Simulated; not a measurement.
# Run report: In$_{27}$SbAs$_{26}$, geometry relaxation (part 3 of 4)

In$_{27}$SbAs$_{26}$ (defect cell, 54 atoms in the cell); DFT, PBE, plane-wave PAW, default files, scalar-relativistic, frozen cores, no spin polarisation; cutoff 420 eV, 2×2×2 k-mesh, Fermi–Dirac smearing of 0.01 eV. The structure derives from an entry of the Crystallography Open Database. It belongs to a series of runs on one base structure; here: Sb on a As site, charge +0, ions relaxed.

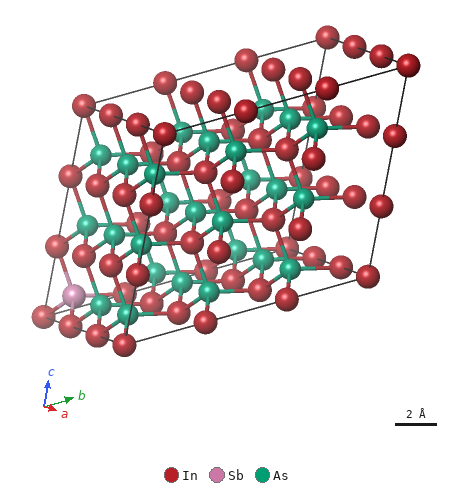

**Figure 1.** The geometry at step 1 of the log (ball-and-stick view of the cell of the calculation, seen slightly off an axis).

Output, continued:
```
--- Relaxed structure (4 steps of the walk, 4 accepted, 0 SCFs on fresh bases) ---
  F+E_penalty+E_count = -283896.81647718 eV   max|allowed force component| = 3.256e-3 eV/Å
  atoms:
    - { symbol: In, position: [-0.0040054135756136915, -0.004005413575613686, -0.004005413575613691] }
    - { symbol: In, position: [-0.004005413575613689, -0.004005413575613689, 0.3453495740601744] }
    - { symbol: In, position: [-6.282952102974706e-5, -6.282952102974706e-5, 0.6667294961876965] }
    - { symbol: In, position: [-0.004005413575613681, 0.3453495740601744, -0.004005413575613681] }
    - { symbol: In, position: [-0.0005113258049089797, 0.33360749441505344, 0.3336074944150535] }
    - { symbol: In, position: [-0.0005113258049090907, 0.33360749441505355, 0.6666296703081356] }
    - { symbol: In, position: [-6.282952102976136e-5, 0.6667294961876965, -6.282952102976136e-5] }
    - { symbol: In, position: [-0.0005113258049090907, 0.6666296703081356, 0.3336074944150535] }
    - { symbol: In, position: [-6.282952102953931e-5, 0.6667294961876963, 0.6667294961876963] }
    - { symbol: In, position: [0.3453495740601744, -0.004005413575613681, -0.004005413575613681] }
    - { symbol: In, position: [0.33360749441505344, -0.0005113258049089797, 0.3336074944150535] }
    - { symbol: In, position: [0.33360749441505355, -0.0005113258049090907, 0.6666296703081356] }
    - { symbol: In, position: [0.33360749441505344, 0.33360749441505344, -0.0005113258049089797] }
    - { symbol: In, position: [0.33333333333333337, 0.33333333333333337, 0.33333333333333337] }
    - { symbol: In, position: [0.33360749441505344, 0.33360749441505344, 0.6666296703081357] }
    - { symbol: In, position: [0.33360749441505355, 0.6666296703081356, -0.0005113258049090907] }
    - { symbol: In, position: [0.33360749441505344, 0.6666296703081357, 0.33360749441505344] }
    - { symbol: In, position: [0.33289673761587235, 0.666812198572487, 0.6668121985724869] }
    - { symbol: In, position: [0.6667294961876965, -6.282952102976136e-5, -6.282952102976136e-5] }
    - { symbol: In, position: [0.6666296703081356, -0.0005113258049090907, 0.3336074944150535] }
    - { symbol: In, position: [0.6667294961876963, -6.282952102953931e-5, 0.6667294961876963] }
    - { symbol: In, position: [0.6666296703081356, 0.33360749441505355, -0.0005113258049090907] }
    - { symbol: In, position: [0.6666296703081357, 0.33360749441505344, 0.33360749441505344] }
    - { symbol: In, position: [0.666812198572487, 0.33289673761587235, 0.6668121985724869] }
    - { symbol: In, position: [0.6667294961876963, 0.6667294961876963, -6.282952102953931e-5] }
    - { symbol: In, position: [0.666812198572487, 0.666812198572487, 0.33289673761587235] }
    - { symbol: In, position: [0.666812198572487, 0.666812198572487, 0.666812198572487] }
    - { symbol: Sb, position: [0.08333333333333336, 0.08333333333333336, 0.08333333333333336] }
    - { symbol: As, position: [0.08377168547682616, 0.08377168547682616, 0.4181370393601715] }
    - { symbol: As, position: [0.08377168547682616, 0.08377168547682616, 0.7476529230195096] }
    - { symbol: As, position: [0.08377168547682617, 0.4181370393601715, 0.08377168547682617] }
    - { symbol: As, position: [0.08336130340606362, 0.4166573433090899, 0.4166573433090899] }
    - { symbol: As, position: [0.08377168547682629, 0.4181370393601714, 0.7476529230195095] }
    - { symbol: As, position: [0.08377168547682617, 0.7476529230195095, 0.08377168547682617] }
    - { symbol: As, position: [0.08377168547682629, 0.7476529230195095, 0.4181370393601713] }
    - { symbol: As, position: [0.08302497773787199, 0.7501027851984872, 0.7501027851984872] }
    - { symbol: As, position: [0.4181370393601715, 0.08377168547682617, 0.08377168547682617] }
    - { symbol: As, position: [0.4166573433090899, 0.08336130340606362, 0.4166573433090899] }
    - { symbol: As, position: [0.4181370393601714, 0.08377168547682629, 0.7476529230195095] }
    - { symbol: As, position: [0.4166573433090899, 0.4166573433090899, 0.08336130340606362] }
    - { symbol: As, position: [0.4166573433090899, 0.4166573433090899, 0.4166573433090899] }
    - { symbol: As, position: [0.41686644707151665, 0.41686644707151665, 0.7498002195951499] }
    - { symbol: As, position: [0.4181370393601714, 0.7476529230195095, 0.08377168547682634] }
    - { symbol: As, position: [0.41686644707151665, 0.7498002195951499, 0.41686644707151665] }
    - { symbol: As, position: [0.41686644707151665, 0.7498002195951499, 0.7498002195951499] }
    - { symbol: As, position: [0.7476529230195095, 0.08377168547682617, 0.08377168547682617] }
    - { symbol: As, position: [0.7476529230195095, 0.08377168547682629, 0.4181370393601713] }
    - { symbol: As, position: [0.7501027851984872, 0.08302497773787199, 0.7501027851984872] }
    - { symbol: As, position: [0.7476529230195095, 0.4181370393601714, 0.08377168547682634] }
    - { symbol: As, position: [0.7498002195951499, 0.41686644707151665, 0.41686644707151665] }
    - { symbol: As, position: [0.7498002195951499, 0.41686644707151665, 0.7498002195951499] }
    - { symbol: As, position: [0.7501027851984872, 0.7501027851984872, 0.08302497773787199] }
    - { symbol: As, position: [0.7498002195951499, 0.7498002195951499, 0.41686644707151665] }
    - { symbol: As, position: [0.7501027851984872, 0.7501027851984872, 0.7501027851984872] }
--- Löwdin populations: 54 sites ---
  site symbol       q [e]
     0     In     12.7877
     1     In     12.7877
     2     In     12.7070
     3     In     12.7877
     4     In     12.7016
     5     In     12.7016
     6     In     12.7070
     7     In     12.7016
     8     In     12.7070
     9     In     12.7877
    10     In     12.7016
    11     In     12.7016
    12     In     12.7016
    13     In     12.7052
    14     In     12.7016
    15     In     12.7016
    16     In     12.7016
    17     In     12.7036
    18     In     12.7070
    19     In     12.7016
    20     In     12.7070
    21     In     12.7016
    22     In     12.7016
    23     In     12.7036
    24     In     12.7070
    25     In     12.7036
    26     In     12.7036
    27     Sb     14.9533
    28     As     15.2574
    29     As     15.2574
    30     As     15.2574
    31     As     15.2588
    32     As     15.2574
    33     As     15.2574
    34     As     15.2574
    35     As     15.2589
    36     As     15.2574
    37     As     15.2588
    38     As     15.2574
    39     As     15.2588
    40     As     15.2588
    41     As     15.2589
    42     As     15.2574
    43     As     15.2589
    44     As     15.2589
    45     As     15.2574
    46     As     15.2574
    47     As     15.2589
    48     As     15.2574
    49     As     15.2589
    50     As     15.2589
    51     As     15.2589
    52     As     15.2589
    53     As     15.2589
  spilling = 0.001326 (of n_electrons = 756.000000)
```

File populations.tsv:
```
# site	symbol	l	j	q
# orbitals = lowdin
# n_electrons = 756.000000
# spilling = 0.001326
0	In	0_5S	-	1.076841
0	In	1_5P	-	1.729418
0	In	2_4D	-	9.981471
1	In	0_5S	-	1.076841
1	In	1_5P	-	1.729418
1	In	2_4D	-	9.981471
2	In	0_5S	-	1.067358
2	In	1_5P	-	1.657870
2	In	2_4D	-	9.981792
3	In	0_5S	-	1.076841
3	In	1_5P	-	1.729418
3	In	2_4D	-	9.981471
4	In	0_5S	-	1.072241
4	In	1_5P	-	1.647223
4	In	2_4D	-	9.982090
5	In	0_5S	-	1.072241
5	In	1_5P	-	1.647223
5	In	2_4D	-	9.982090
6	In	0_5S	-	1.067358
6	In	1_5P	-	1.657870
6	In	2_4D	-	9.981792
7	In	0_5S	-	1.072241
7	In	1_5P	-	1.647223
7	In	2_4D	-	9.982090
8	In	0_5S	-	1.067358
8	In	1_5P	-	1.657870
8	In	2_4D	-	9.981792
9	In	0_5S	-	1.076841
9	In	1_5P	-	1.729418
9	In	2_4D	-	9.981471
10	In	0_5S	-	1.072241
10	In	1_5P	-	1.647223
10	In	2_4D	-	9.982090
11	In	0_5S	-	1.072241
11	In	1_5P	-	1.647223
11	In	2_4D	-	9.982090
12	In	0_5S	-	1.072241
12	In	1_5P	-	1.647223
12	In	2_4D	-	9.982090
13	In	0_5S	-	1.073345
13	In	1_5P	-	1.649651
13	In	2_4D	-	9.982174
14	In	0_5S	-	1.072241
14	In	1_5P	-	1.647223
14	In	2_4D	-	9.982090
15	In	0_5S	-	1.072241
15	In	1_5P	-	1.647223
15	In	2_4D	-	9.982090
16	In	0_5S	-	1.072241
16	In	1_5P	-	1.647223
16	In	2_4D	-	9.982090
17	In	0_5S	-	1.073005
17	In	1_5P	-	1.648388
17	In	2_4D	-	9.982164
18	In	0_5S	-	1.067358
18	In	1_5P	-	1.657870
18	In	2_4D	-	9.981792
19	In	0_5S	-	1.072241
19	In	1_5P	-	1.647223
19	In	2_4D	-	9.982090
20	In	0_5S	-	1.067358
20	In	1_5P	-	1.657870
20	In	2_4D	-	9.981792
21	In	0_5S	-	1.072241
21	In	1_5P	-	1.647223
21	In	2_4D	-	9.982090
22	In	0_5S	-	1.072241
22	In	1_5P	-	1.647223
22	In	2_4D	-	9.982090
23	In	0_5S	-	1.073005
23	In	1_5P	-	1.648388
23	In	2_4D	-	9.982164
24	In	0_5S	-	1.067358
24	In	1_5P	-	1.657870
24	In	2_4D	-	9.981792
25	In	0_5S	-	1.073005
25	In	1_5P	-	1.648388
25	In	2_4D	-	9.982164
26	In	0_5S	-	1.073005
26	In	1_5P	-	1.648388
26	In	2_4D	-	9.982164
27	Sb	0_5S	-	1.435347
27	Sb	1_5P	-	3.525916
27	Sb	2_4D	-	9.992077
28	As	0_4S	-	1.523112
28	As	1_4P	-	3.737273
28	As	2_3D	-	9.997002
29	As	0_4S	-	1.523112
29	As	1_4P	-	3.737273
29	As	2_3D	-	9.997002
30	As	0_4S	-	1.523112
30	As	1_4P	-	3.737273
30	As	2_3D	-	9.997002
31	As	0_4S	-	1.527442
31	As	1_4P	-	3.734356
31	As	2_3D	-	9.997019
32	As	0_4S	-	1.523112
32	As	1_4P	-	3.737273
32	As	2_3D	-	9.997002
33	As	0_4S	-	1.523112
33	As	1_4P	-	3.737273
33	As	2_3D	-	9.997002
34	As	0_4S	-	1.523112
34	As	1_4P	-	3.737273
34	As	2_3D	-	9.997002
35	As	0_4S	-	1.526383
35	As	1_4P	-	3.735449
35	As	2_3D	-	9.997034
36	As	0_4S	-	1.523112
36	As	1_4P	-	3.737273
36	As	2_3D	-	9.997002
37	As	0_4S	-	1.527442
37	As	1_4P	-	3.734356
37	As	2_3D	-	9.997019
38	As	0_4S	-	1.523112
38	As	1_4P	-	3.737273
38	As	2_3D	-	9.997002
39	As	0_4S	-	1.527442
39	As	1_4P	-	3.734356
39	As	2_3D	-	9.997019
40	As	0_4S	-	1.527442
40	As	1_4P	-	3.734356
40	As	2_3D	-	9.997019
41	As	0_4S	-	1.526540
41	As	1_4P	-	3.735391
41	As	2_3D	-	9.996999
42	As	0_4S	-	1.523112
42	As	1_4P	-	3.737273
42	As	2_3D	-	9.997002
43	As	0_4S	-	1.526540
43	As	1_4P	-	3.735391
43	As	2_3D	-	9.996999
44	As	0_4S	-	1.526540
44	As	1_4P	-	3.735391
44	As	2_3D	-	9.996999
45	As	0_4S	-	1.523112
45	As	1_4P	-	3.737273
45	As	2_3D	-	9.997002
46	As	0_4S	-	1.523112
46	As	1_4P	-	3.737273
46	As	2_3D	-	9.997002
47	As	0_4S	-	1.526383
47	As	1_4P	-	3.735449
47	As	2_3D	-	9.997034
48	As	0_4S	-	1.523112
48	As	1_4P	-	3.737273
48	As	2_3D	-	9.997002
49	As	0_4S	-	1.526540
49	As	1_4P	-	3.735391
49	As	2_3D	-	9.996999
50	As	0_4S	-	1.526540
50	As	1_4P	-	3.735391
50	As	2_3D	-	9.996999
51	As	0_4S	-	1.526383
51	As	1_4P	-	3.735449
51	As	2_3D	-	9.997034
52	As	0_4S	-	1.526540
52	As	1_4P	-	3.735391
52	As	2_3D	-	9.996999
53	As	0_4S	-	1.526383
53	As	1_4P	-	3.735449
53	As	2_3D	-	9.997034
```

File rho_z.tsv:
```
# z_ang	rho[e/angstrom^3]
# format = dft-planar-average/11
# lattice	0.000000000	9.087000000	9.087000000
# lattice	9.087000000	0.000000000	9.087000000
# lattice	9.087000000	9.087000000	0.000000000
# sites	54
# site	49	-0.072794386	-0.072794386	-0.072794386
# site	49	3.101794386	3.101794386	-0.072794386
# site	49	6.058000000	6.058000000	-0.001141864
# site	49	3.101794386	-0.072794386	3.101794386
# site	49	6.062982603	3.026844884	3.026844884
# site	49	9.089155116	6.053017397	3.026844884
# site	49	6.058000000	-0.001141864	6.058000000
# site	49	9.089155116	3.026844884	6.053017397
# site	49	12.117141864	6.058000000	6.058000000
# site	49	-0.072794386	3.101794386	3.101794386
# site	49	3.026844884	6.062982603	3.026844884
# site	49	6.053017397	9.089155116	3.026844884
# site	49	3.026844884	3.026844884	6.062982603
# site	49	6.058000000	6.058000000	6.058000000
# site	49	9.089155116	9.089155116	6.062982603
# site	49	6.053017397	3.026844884	9.089155116
# site	49	9.089155116	6.062982603	9.089155116
# site	49	12.118644897	9.084355103	9.084355103
# site	49	-0.001141864	6.058000000	6.058000000
# site	49	3.026844884	9.089155116	6.053017397
# site	49	6.058000000	12.117141864	6.058000000
# site	49	3.026844884	6.053017397	9.089155116
# site	49	6.062982603	9.089155116	9.089155116
# site	49	9.084355103	12.118644897	9.084355103
# site	49	6.058000000	6.058000000	12.117141864
# site	49	9.084355103	9.084355103	12.118644897
# site	49	12.118644897	12.118644897	12.118644897
# site	51	1.514500000	1.514500000	1.514500000
# site	33	4.560844583	4.560844583	1.522466612
# site	33	7.555155417	7.555155417	1.522466612
# site	33	4.560844583	1.522466612	4.560844583
# site	33	7.572330557	4.543669443	4.543669443
# site	33	10.593533388	7.555155417	4.560844583
# site	33	7.555155417	1.522466612	7.555155417
# site	33	10.593533388	4.560844583	7.555155417
# site	33	13.632368018	7.570631982	7.570631982
# site	33	1.522466612	4.560844583	4.560844583
# site	33	4.543669443	7.572330557	4.543669443
# site	33	7.555155417	10.593533388	4.560844583
# site	33	4.543669443	4.543669443	7.572330557
# site	33	7.572330557	7.572330557	7.572330557
# site	33	10.601500000	10.601500000	7.576130809
# site	33	7.555155417	4.560844583	10.593533388
# site	33	10.601500000	7.576130809	10.601500000
# site	33	13.626869191	10.601500000	10.601500000
# site	33	1.522466612	7.555155417	7.555155417
# site	33	4.560844583	10.593533388	7.555155417
# site	33	7.570631982	13.632368018	7.570631982
# site	33	4.560844583	7.555155417	10.593533388
# site	33	7.576130809	10.601500000	10.601500000
# site	33	10.601500000	13.626869191	10.601500000
# site	33	7.570631982	7.570631982	13.632368018
# site	33	10.601500000	10.601500000	13.626869191
# site	33	13.632368018	13.632368018	13.632368018
0.000000	8.446108e-1
0.142788	8.377577e-1
0.285577	7.964275e-1
0.428365	7.679107e-1
0.571154	8.020602e-1
0.713942	9.181313e-1
0.856731	1.075223e0
0.999519	1.180214e0
1.142307	1.148372e0
1.285096	9.708315e-1
1.427884	7.192408e-1
1.570673	4.843654e-1
1.713461	3.165027e-1
1.856250	2.163900e-1
1.999038	1.613083e-1
2.141826	1.295727e-1
2.284615	1.088358e-1
2.427403	9.430989e-2
2.570192	8.479358e-2
2.712980	8.005070e-2
2.855769	8.039278e-2
2.998557	8.699165e-2
3.141345	1.024225e-1
3.284134	1.320234e-1
3.426922	1.839035e-1
3.569711	2.654844e-1
3.712499	3.782327e-1
3.855288	5.137987e-1
3.998076	6.531784e-1
4.140864	7.695648e-1
4.283653	8.374251e-1
4.426441	8.474301e-1
4.569230	8.181360e-1
4.712018	7.942718e-1
4.854807	8.275361e-1
4.997595	9.416784e-1
5.140383	1.099194e0
5.283172	1.206350e0
5.425960	1.174673e0
5.568749	9.926539e-1
5.711537	7.332728e-1
5.854326	4.909383e-1
5.997114	3.183654e-1
6.139902	2.162708e-1
6.282691	1.607666e-1
6.425479	1.291748e-1
6.568268	1.086499e-1
6.711056	9.427730e-2
6.853845	8.490607e-2
6.996633	8.037684e-2
7.139421	8.107916e-2
7.282210	8.827319e-2
7.424998	1.047090e-1
7.567787	1.360852e-1
7.710575	1.908556e-1
7.853364	2.763026e-1
7.996152	3.930454e-1
8.138940	5.314213e-1
8.281729	6.710362e-1
8.424517	7.841375e-1
8.567306	8.456330e-1
8.710094	8.487137e-1
8.852883	8.158219e-1
8.995671	7.947010e-1
9.138459	8.363263e-1
9.281248	9.584731e-1
9.424036	1.115220e0
9.566825	1.209212e0
9.709613	1.158181e0
9.852402	9.621379e-1
9.995190	7.006540e-1
10.137978	4.654798e-1
10.280767	3.024067e-1
10.423555	2.074604e-1
10.566344	1.559286e-1
10.709132	1.262142e-1
10.851921	1.066405e-1
10.994709	9.296290e-2
11.137497	8.424568e-2
11.280286	8.039386e-2
11.423074	8.189826e-2
11.565863	9.017089e-2
11.708651	1.082985e-1
11.851440	1.424431e-1
11.994228	2.011338e-1
12.137016	2.909322e-1
12.279805	4.110821e-1
12.422593	5.503142e-1
12.565382	6.869150e-1
12.708170	7.928934e-1
```

Trajectory as extended XYZ (Å, eV, eV/Å), 4 frames, from step=1 to step=4:
```
54
Lattice="0.0000 9.0870 9.0870 9.0870 0.0000 9.0870 9.0870 9.0870 0.0000" Properties=species:S:1:pos:R:3:forces:R:3 step=1 energy=-283896.49169
In    0.0000    0.0000    0.0000   -0.7831  -0.7831  -0.7831
In    3.0290    3.0290    0.0000    0.7831   0.7831  -0.7831
In    6.0580    6.0580    0.0000    0.0000   0.0000   0.0118
In    3.0290    0.0000    3.0290    0.7831  -0.7831   0.7831
In    6.0580    3.0290    3.0290    0.0031  -0.0033  -0.0033
In    9.0870    6.0580    3.0290    0.0033  -0.0031  -0.0033
In    6.0580    0.0000    6.0580    0.0000   0.0118   0.0000
In    9.0870    3.0290    6.0580    0.0033  -0.0033  -0.0031
In   12.1160    6.0580    6.0580   -0.0118   0.0000   0.0000
In    0.0000    3.0290    3.0290   -0.7831   0.7831   0.7831
In    3.0290    6.0580    3.0290   -0.0033   0.0031  -0.0033
In    6.0580    9.0870    3.0290   -0.0031   0.0033  -0.0033
In    3.0290    3.0290    6.0580   -0.0033  -0.0033   0.0031
In    6.0580    6.0580    6.0580    0.0000   0.0000   0.0000
In    9.0870    9.0870    6.0580    0.0033   0.0033   0.0031
In    6.0580    3.0290    9.0870   -0.0031  -0.0033   0.0033
In    9.0870    6.0580    9.0870    0.0033   0.0031   0.0033
In   12.1160    9.0870    9.0870    0.0011  -0.0011  -0.0011
In    0.0000    6.0580    6.0580    0.0118   0.0000   0.0000
In    3.0290    9.0870    6.0580   -0.0033   0.0033  -0.0031
In    6.0580   12.1160    6.0580    0.0000  -0.0118   0.0000
In    3.0290    6.0580    9.0870   -0.0033  -0.0031   0.0033
In    6.0580    9.0870    9.0870    0.0031   0.0033   0.0033
In    9.0870   12.1160    9.0870   -0.0011   0.0011  -0.0011
In    6.0580    6.0580   12.1160    0.0000   0.0000  -0.0118
In    9.0870    9.0870   12.1160   -0.0011  -0.0011   0.0011
In   12.1160   12.1160   12.1160    0.0011   0.0011   0.0011
Sb    1.5145    1.5145    1.5145    0.0000   0.0000   0.0000
As    4.5435    4.5435    1.5145    0.0230   0.0230  -0.0283
As    7.5725    7.5725    1.5145   -0.0230  -0.0230  -0.0283
As    4.5435    1.5145    4.5435    0.0230  -0.0283   0.0230
As    7.5725    4.5435    4.5435   -0.0016   0.0016   0.0016
As   10.6015    7.5725    4.5435    0.0283  -0.0230   0.0230
As    7.5725    1.5145    7.5725   -0.0230  -0.0283  -0.0230
As   10.6015    4.5435    7.5725    0.0283   0.0230  -0.0230
As   13.6305    7.5725    7.5725   -0.0012   0.0012   0.0012
As    1.5145    4.5435    4.5435   -0.0283   0.0230   0.0230
As    4.5435    7.5725    4.5435    0.0016  -0.0016   0.0016
As    7.5725   10.6015    4.5435   -0.0230   0.0283   0.0230
As    4.5435    4.5435    7.5725    0.0016   0.0016  -0.0016
As    7.5725    7.5725    7.5725   -0.0016  -0.0016  -0.0016
As   10.6015   10.6015    7.5725    0.0000   0.0000   0.0001
As    7.5725    4.5435   10.6015   -0.0230   0.0230   0.0283
As   10.6015    7.5725   10.6015    0.0000   0.0001   0.0000
As   13.6305   10.6015   10.6015   -0.0001   0.0000   0.0000
As    1.5145    7.5725    7.5725   -0.0283  -0.0230  -0.0230
As    4.5435   10.6015    7.5725    0.0230   0.0283  -0.0230
As    7.5725   13.6305    7.5725    0.0012  -0.0012   0.0012
As    4.5435    7.5725   10.6015    0.0230  -0.0230   0.0283
As    7.5725   10.6015   10.6015    0.0001   0.0000   0.0000
As   10.6015   13.6305   10.6015    0.0000  -0.0001   0.0000
As    7.5725    7.5725   13.6305    0.0012   0.0012  -0.0012
As   10.6015   10.6015   13.6305    0.0000   0.0000  -0.0001
As   13.6305   13.6305   13.6305   -0.0012  -0.0012  -0.0012
```

The run behind this (54 atoms in its input) took 2.6 min of wall time on 4 threads of Intel Xeon 6975P-C (Granite Rapids), with a peak memory of 4.7 GiB. The command was `dft run input.yaml --threads 4 --pin off --max-ram 8192MiB --backend cpu --events-out ev --progress --plain --runs-dir out`. The host was shared, so the time is rough. The program was a development build.
